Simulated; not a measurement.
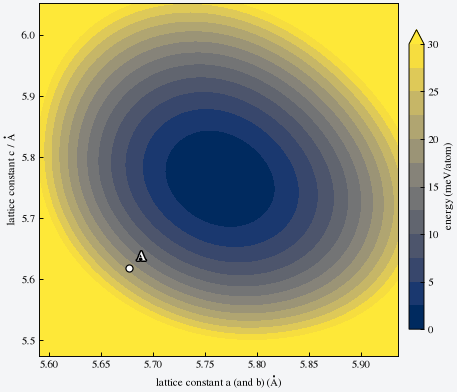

SbAs (Fm-3m, No. 225; 2 atoms in the cell). The energy is mapped over the lattice constants a and c of the conventional cell. The first coordinate is: lattice constant a (and b); the second: lattice constant c. Nothing is relaxed (symmetry fixes all fractional coordinates). The scan uses a 5 × 5 grid. Points are written as (first, second). All energies are given in meV/atom relative to the lowest grid point. Method: DFT PBEsol, scalar-relativistic, plane waves, PAW. Settings: cutoff 420 eV, k-mesh 14×14×14, gaussian smearing 0.15 eV, no spin polarisation.

The picture shows filled contours, one colour for all values above the top of the scale, the point A. Between grid points the surface is interpolated.

Is A at rest? If not, where is it pushed?

Answer. A, at (5.677 Å, 5.619 Å), is not a stationary point. The computed force is 200 meV/atom for each Å towards larger values of lattice constant a (and b) and 150 meV/atom for each Å towards larger values of lattice constant c.

Cost: the run behind this (2 atoms in its input) took 7.3 min of wall time on one thread of Intel Xeon 6975P-C (Granite Rapids). Command: `dft run input.yaml --threads 1 --pin off --max-ram 2048MiB --backend cpu --events-out ev --progress --plain --runs-dir out`. The host was shared, and the program was a development build.
